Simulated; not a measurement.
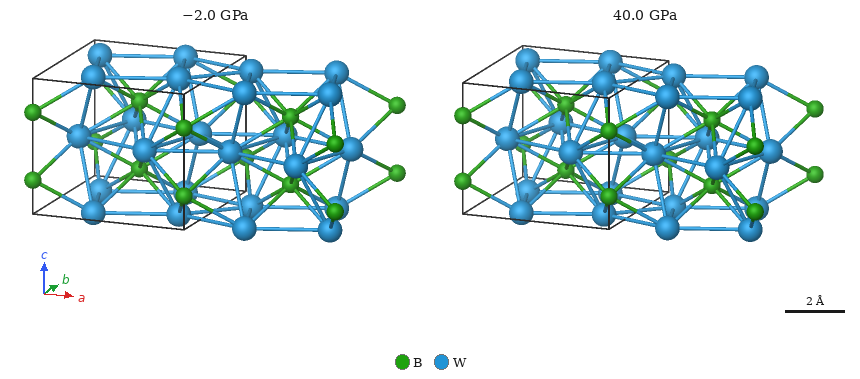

Crystalline BW2 (set up in I4/mcm), relaxed (cell and atoms) at several target pressures. The picture shows the first and the last member. Style: ball-and-stick. Shown: the conventional cell (2 times the calculation's cell), repeated 2 × 1 × 1 with one cell outlined, slightly off an axis. Lengths and directions refer to the drawn axes.

Computed with an electronic-structure code: DFT PBEsol, scalar-relativistic, plane waves, PAW. Settings: plane-wave cutoff 420 eV; k-point mesh 10 × 10 × 10; occupations gaussian; smearing width 0.1 eV; no spin polarisation; cell and atoms relaxed; force threshold 0.008 eV/Å.

| pressure (GPa) | volume (Å³/atom) | a (Å) | c (Å) |
| --- | --- | --- | --- |
| −2.0 | 12.205 | 5.547 | 4.760 |
| 0.0 | 12.134 | 5.536 | 4.751 |
| 2.0 | ? | ? | ? |
| 5.0 | 11.966 | 5.510 | 4.729 |
| 10.0 | 11.809 | 5.486 | 4.708 |
| 20.0 | 11.524 | 5.441 | 4.671 |
| 40.0 | 11.037 | 5.363 | 4.605 |

### Fill in the missing row.

Murnaghan's form V = V₀(1 + B′P/B₀)^(−1/B′), with V₀ = 12.134 Å³ from the row at zero pressure, fits the other rows with B₀ = 350 GPa and B′ = 3.84 (largest miss 0.001 Å³). At 2.0 GPa it gives 12.134 × (1 + 3.84 × 2.0/350)^(−1/3.84) = 12.066 Å³ per atom. The calculation gives 12.065 Å³/atom (a = 5.526 Å, c = 4.741 Å). The estimate is 0.001 Å³/atom too high. From the first member to the last: W–W 3.036 → 2.933 Å, W–W 2.666 → 2.568 Å, W–W 2.912 → 2.818 Å.

The whole series:

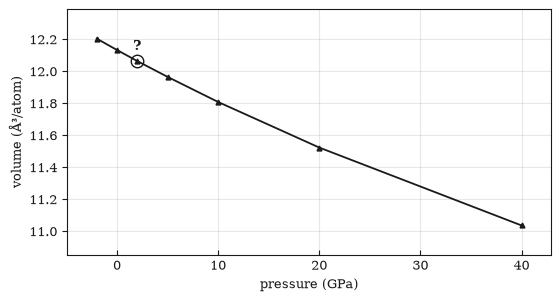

Whether another phase lies lower wasn't checked.

Time and hardware: 7 of the runs behind this (inputs of 6 atoms) took 43 to 95 s of wall time each (median 68 s), on 1 to 2 threads of Arm Neoverse V1 or Arm Neoverse V2. Of these: PBEsol cell relaxation, 43 s on 2 threads. Launch command of the longest: `dft run input.yaml --threads 1 --pin off --max-ram 2560MiB --backend cpu --events-out ev --progress --plain --runs-dir out`. The hosts were shared, so the times are rough. The program was a development build.
